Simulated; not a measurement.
A series of calculations on SnO

Part 1: Scan

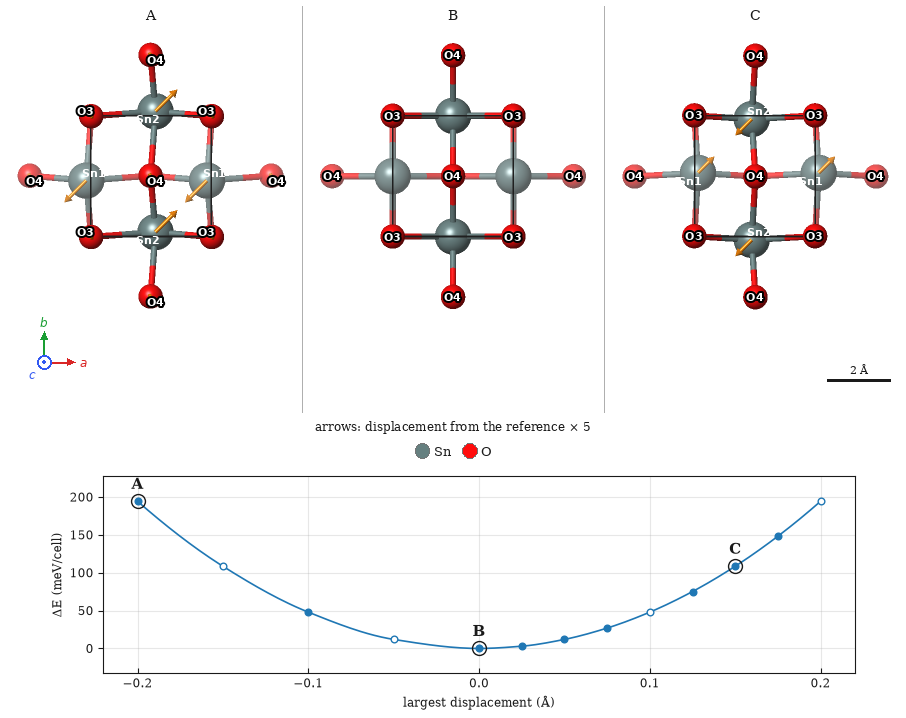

A scan of crystalline SnO (P4/nmm): a normal mode at the zone centre (one arbitrary combination within a set of 2 degenerate modes) is frozen in with the cell fixed, the amplitude being the largest displacement of an atom. The lettered frames are marked on the plot. Hollow markers are points alike by symmetry, not computed again. Style: ball-and-stick. Shown: the cell of the calculation, along the c axis. Orange arrows: displacements from the reference.

The calculation used DFT PBE, scalar-relativistic, plane waves, PAW. Settings: plane-wave cutoff 420 eV; k-point mesh 10 × 10 × 8; occupations gaussian; smearing width 0.05 eV; no spin polarisation. Energies (free energies at the smearing named) are counted from the relaxed crystal.

### Describe the profile.

The harmonic wavenumber of the mode is 105 cm⁻¹, a stable vibration. Of the computed points the lowest is at the amplitude 0.00 Å, 0.0 meV/cell. The end points stand at 194.4 meV/cell (−0.20 Å) and 194.4 meV/cell (0.20 Å). The well is symmetric. At the highest point the shortest interatomic distance is 2.15 Å, against 2.25 Å in the reference.

The computed points:

| largest displacement (Å) | ΔE (meV/cell) |
| --- | --- |
| −0.200 | 194.4 |
| −0.150 | 108.6 |
| −0.100 | 48.0 |
| −0.050 | 12.0 |
| 0.000 | 0.0 |
| 0.025 | 3.0 |
| 0.050 | 12.0 |
| 0.075 | 26.9 |
| 0.100 | 48.0 |
| 0.125 | 75.2 |
| 0.150 | 108.6 |
| 0.175 | 148.3 |
| 0.200 | 194.4 |

Points that are alike by symmetry were computed once.

Limits of the set-up: without a dispersion correction the spacing of layers or molecules that only dispersion holds together is unreliable.

Part 2: Scan

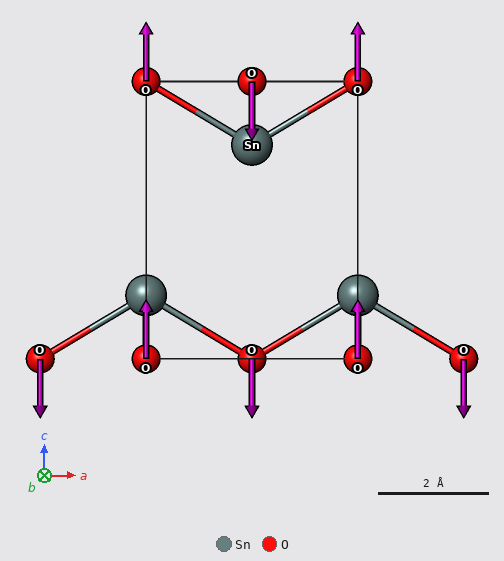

A scan of solid SnO (P4/nmm): a normal mode at the zone centre is frozen in with the cell fixed, the amplitude being the largest displacement of an atom. The picture shows the reference cell. The purple arrows give the direction of positive displacement. The picture is a ball-and-stick view of the cell of the calculation, seen along the b axis.

Level of theory: DFT PBE, scalar-relativistic, plane waves, PAW. Set-up: plane-wave cutoff 420 eV; k-point mesh 10 × 10 × 8; occupations gaussian; smearing width 0.05 eV; no spin polarisation. Energies (free energies at the smearing named) are counted from the relaxed crystal.

```
CELL_PARAMETERS angstrom
3.86817 0.00000 0.00000
0.00000 3.86817 0.00000
0.00000 0.00000 5.06728
ATOMIC_POSITIONS crystal
Sn 0.00000 0.50000 0.22874
Sn 0.50000 0.00000 0.77126
O 0.00000 0.00000 0.00000
O 0.50000 0.50000 0.00000
```

Question: Predict the energy profile (the amplitude: −0.120, −0.090, −0.060, −0.030, 0.000, 0.015, 0.030, 0.045, 0.060, 0.075, 0.090, 0.105, 0.120 Å).

Answer:
| largest displacement (Å) | E − E(ref) (meV/cell) |
| --- | --- |
| −0.120 | 90.5 |
| −0.090 | 50.9 |
| −0.060 | 22.6 |
| −0.030 | 5.6 |
| 0.000 | 0.0 |
| 0.015 | 1.4 |
| 0.030 | 5.6 |
| 0.045 | 12.7 |
| 0.060 | 22.6 |
| 0.075 | 35.3 |
| 0.090 | 50.9 |
| 0.105 | 69.3 |
| 0.120 | 90.5 |

Points that are alike by symmetry were computed once.

The harmonic wavenumber of the mode is 327 cm⁻¹, a stable vibration. Of the computed points the lowest is at the amplitude 0.00 Å, 0.0 meV/cell. At the ends of the scan the energy is 90.5 meV/cell (−0.12 Å) and 90.5 meV/cell (0.12 Å). The well is symmetric. At the highest point the shortest interatomic distance is 2.20 Å, against 2.25 Å in the reference. The distortion takes the space group from P4/nmm to Pmmn.

Limits of the set-up: without a dispersion correction the spacing of layers or molecules that only dispersion holds together is unreliable.

Part 3: Energy map

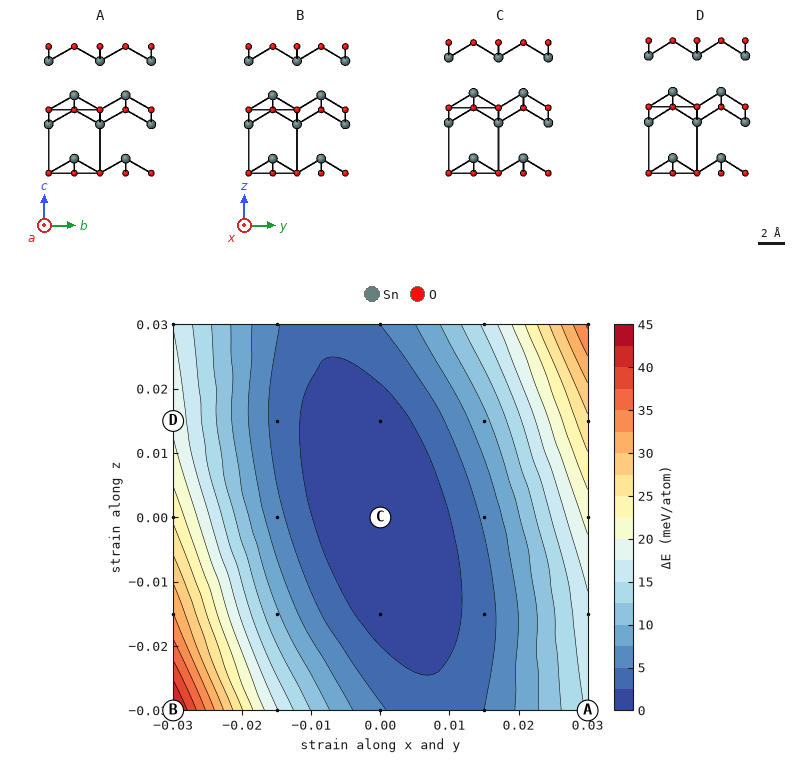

Energy scan for crystalline SnO (P4/nmm), in which the cell is strained equally along x and y and separately along z, with the atoms kept at their fractional coordinates. x, y and z are the Cartesian axes of the input. The map is interpolated between the computed points (dots). The lettered frames are marked on it. Style: ball-and-stick. Shown: the cell of the calculation, repeated 2 × 2 × 2 with one cell outlined, along the a axis.

Computed with DFT PBE, scalar-relativistic, plane waves, PAW. Set-up: plane-wave cutoff 420 eV; k-point mesh 10 × 10 × 8; occupations gaussian; smearing width 0.05 eV; no spin polarisation. Energies (free energies at the smearing named) are counted from the relaxed crystal.

Where is the lowest point of the map, and what else does it tell?

In pairs of (strain along x and y; strain along z): the lowest computed point lies at (0.000, 0.000) (0.0 meV/atom), the highest at (−0.030, −0.030) (43.7 meV/atom). The valley is tilted: raising the in-plane strain is made harder by raising the strain along z. Over the ranges scanned the energy rises more along the first axis, the in-plane strain. The pressure runs from −6.0 GPa at (0.030, 0.030) to 9.2 GPa at (−0.030, −0.030). The frames lie at A (0.030, −0.030): 15.3 meV/atom, B (−0.030, −0.030): 43.7 meV/atom, C (0.000, 0.000): 0.0 meV/atom, D (−0.030, 0.015): 19.5 meV/atom.

Limits of the set-up: without a dispersion correction the spacing of layers or molecules that only dispersion holds together is unreliable.

Part 4: Vibrations

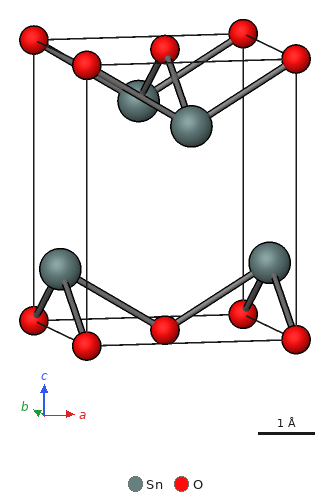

Lattice vibrations of solid SnO, at the zone centre. Style: ball-and-stick. Shown: the cell of the calculation, slightly off an axis.

Computed with DFT PBE, scalar-relativistic, plane waves, PAW.

Input file:
```yaml
crystal:
  lattice:
    - [3.8681707514, 0.0, 0.0]
    - [0.0, 3.8681707514, 0.0]
    - [0.0, 0.0, 5.0672768981]
  atoms:
    - { symbol: Sn, position: [0.0, 0.5, 0.2287361932] }
    - { symbol: Sn, position: [0.5, 0.0, 0.7712638068] }
    - { symbol: O, position: [0.0, 0.0, 0.0] }
    - { symbol: O, position: [0.5, 0.5, 0.0] }
basis:
  ecutwfc: 420
kpoints:
  mp_grid: { grid: [10, 10, 8] }
hamiltonian:
  xc: pbe
scf:
  occupations: { method: gaussian, width: 0.05 }
output:
  eigenvalues: true
phonons:
  method: fd
  supercell: [1, 1, 1]
  amplitude: 0.02
  eigenvectors: true
  dielectric: false
```

Command:
```bash
dft run input.yaml --threads 2 --pin off --max-ram 5120MiB --backend cpu --events-out ev --progress --plain --runs-dir out
```

Frequencies are those without the non-analytic (LO–TO) term.

List the optical modes.

Answer. The calculation's cell holds 4 atoms, so there are 9 optical modes, in 6 levels. The optical modes span 2E_g + A₁g + E_u + B₁g + A₂u. No level is unstable.

```json
{"level": "1", "symmetry": "E_g", "frequency (cm⁻¹)": "105", "activity": "Raman-active"}
{"level": "2", "symmetry": "A₁g", "frequency (cm⁻¹)": "200", "activity": "Raman-active"}
{"level": "3", "symmetry": "E_u", "frequency (cm⁻¹)": "240", "activity": "infrared-active"}
{"level": "4", "symmetry": "B₁g", "frequency (cm⁻¹)": "327", "activity": "Raman-active"}
{"level": "5", "symmetry": "A₂u", "frequency (cm⁻¹)": "369", "activity": "infrared-active"}
{"level": "6", "symmetry": "E_g", "frequency (cm⁻¹)": "429", "activity": "Raman-active"}
```

The displacement patterns (one member of each degenerate set):

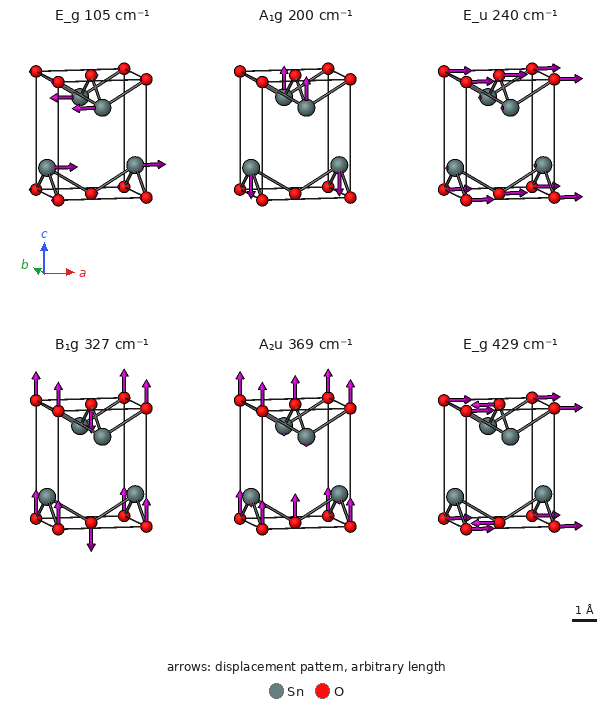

Limits of the set-up: without a dispersion correction the spacing of layers or molecules that only dispersion holds together is unreliable.

Wall time of the runs, where recorded: PBE single point (41 runs, 4 atoms), 9.5 to 30 s each; PBE phonon run, 2.6 min. They ran on 2 threads of Intel Xeon at 2.5 GHz (Skylake/Cascade Lake). This isn't a like-for-like benchmark. The hosts were shared, so the times are rough. The program was a development build.
